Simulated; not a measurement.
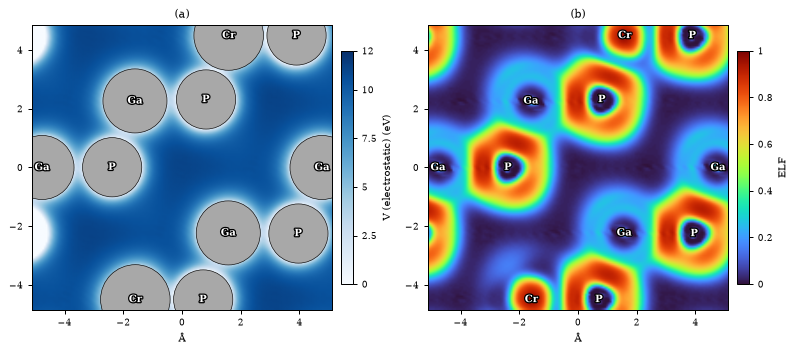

*CrGa15P16 (cell charge +1, with a compensating background) (cell with a defect). (a) electrostatic potential (local pseudopotential plus Hartree) felt by an electron; (b) ELF on the (101̄) plane of the calculation cell. Grey discs cover the atomic cores in the potential map.*

Spin-polarised.

Method: DFT PBE, scalar-relativistic, plane waves, PAW.

In a PAW calculation such maps are meaningful between the atoms, not at the nuclei.

**What does the map show?**

The plane passes through Cr, Ga and P nuclei.
Cr–P (2.31 Å): the ELF peaks at about 0.90 in the valence shell of P, 0.8 Å from its nucleus, and is about 0.70 at the midpoint.
Ga–P (2.39 Å): the ELF peaks at about 0.95 in the valence shell of P, 0.7 Å from its nucleus, and is about 0.75 at the midpoint.
Ga–P (2.42 Å): the ELF peaks at about 0.90 in the valence shell of P, 0.9 Å from its nucleus, and is about 0.75 at the midpoint.
The features right at Cr and Ga lie inside the PAW spheres, where the map follows smoothed inner orbitals and isn't to be read closely.
Outside the cores the potential energy rises away from the atoms and is highest about 2.3 Å from the nearest atoms; its zero is arbitrary.

Cost: a run of the PBE relaxation behind this (32 atoms in its input) took 2.3 min (wall time) on 4 threads of Arm Neoverse V1, with a peak memory of 2.4 GiB. Launch command: `dft run input.yaml --threads 4 --pin off --max-ram 6144MiB --backend cpu --events-out ev --progress --plain --runs-dir out`. The host was shared, so the time is rough. The program was a development build.
